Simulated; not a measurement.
## Electronic structure of Ti$_{3}$Al$_{5}$ in real space

```
Ti Al
1.0
     3.88330    0.00000    0.00000
     0.00000    3.88330    0.00000
     0.00000    0.00000    8.29688
Ti Al
3 5
Direct
  0.00000 0.00000 0.50000
  0.50000 0.50000 0.00000
  0.50000 0.50000 0.50000
  0.00000 0.50000 0.25235
  0.00000 0.50000 0.74765
  0.50000 0.00000 0.25235
  0.50000 0.00000 0.74765
  0.00000 0.00000 0.00000
```

Space group P4/mmm; a cell that goes back to a database of computed crystals (as listed there, or changed since), not necessarily the ambient phase; computed without spin polarisation.

Computed with DFT PBEsol, scalar-relativistic, plane waves, PAW.

In a PAW calculation such maps are meaningful between the atoms, not at the nuclei.

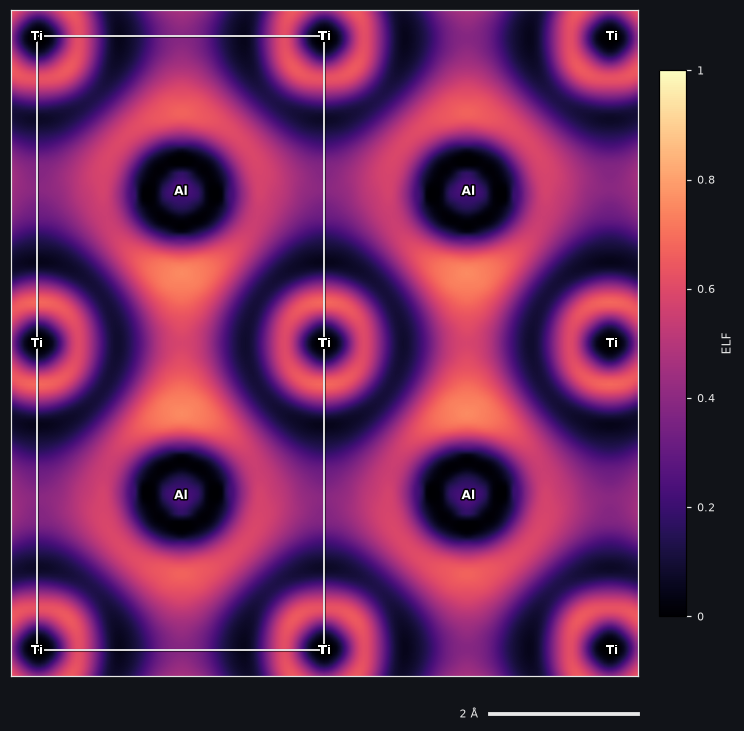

Figure 1. ELF on the (100) plane of the conventional cell.

**Interpret the plot.**

- The section cuts through Ti and Al sites.
- Ti–Al (2.86 Å): the ELF is about 0.40 at the midpoint.
- The features right at Ti lie inside the PAW spheres, where the map follows smoothed inner orbitals and isn't to be read closely.

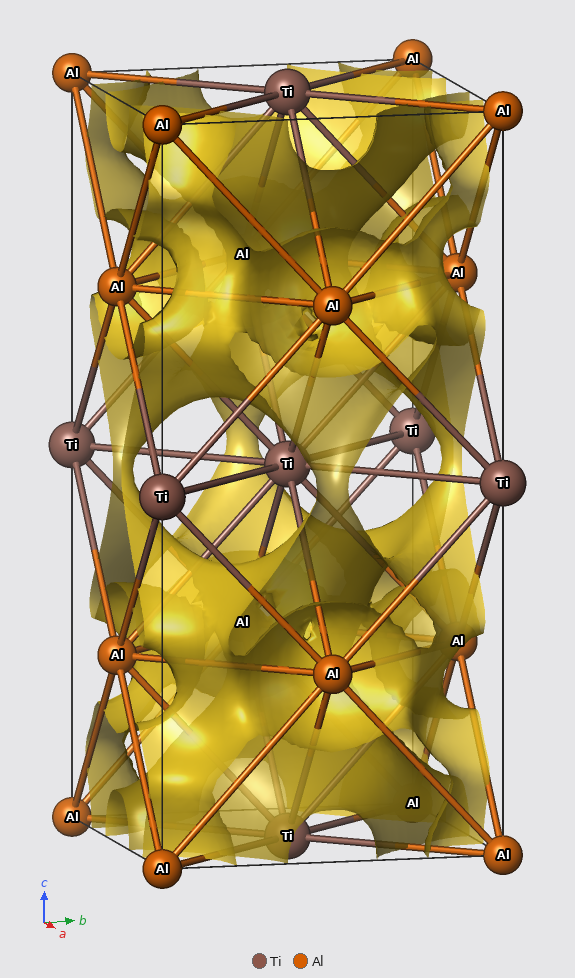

Figure 2. Isosurface of the electron localisation function at 0.55 (yellow), seen slightly off an axis. Only the valence region is drawn (cores and ρ < 0.01 e/Å³ removed). Sticks mark near contacts.

**What do the ELF domains correspond to?**

At this value the surface marks out one network that runs through the whole crystal, counted in one cell of 8 atoms. Regions shared between cells count once.


Ti–Ti (2.75 Å): the ELF is about 0.30 at the midpoint: no shared electron pair shows on this line. Ti–Al (2.75 Å): the ELF is about 0.35 at the midpoint.

**Does the calculation make it a metal, or give it a gap?**

It is metallic or semimetallic at this level of theory: no gap opens.

Time and hardware: a run of the PBEsol single point behind this (8 atoms in its input) needed 7.4 s of wall time on 2 threads of Intel Xeon 6975P-C (Granite Rapids), with a peak memory of 0.62 GiB. Launch command: `dft run input.yaml --threads 2 --pin off --max-ram 5120MiB --backend cpu --events-out ev --progress --plain --runs-dir out`. The host was shared, and the program was a development build.
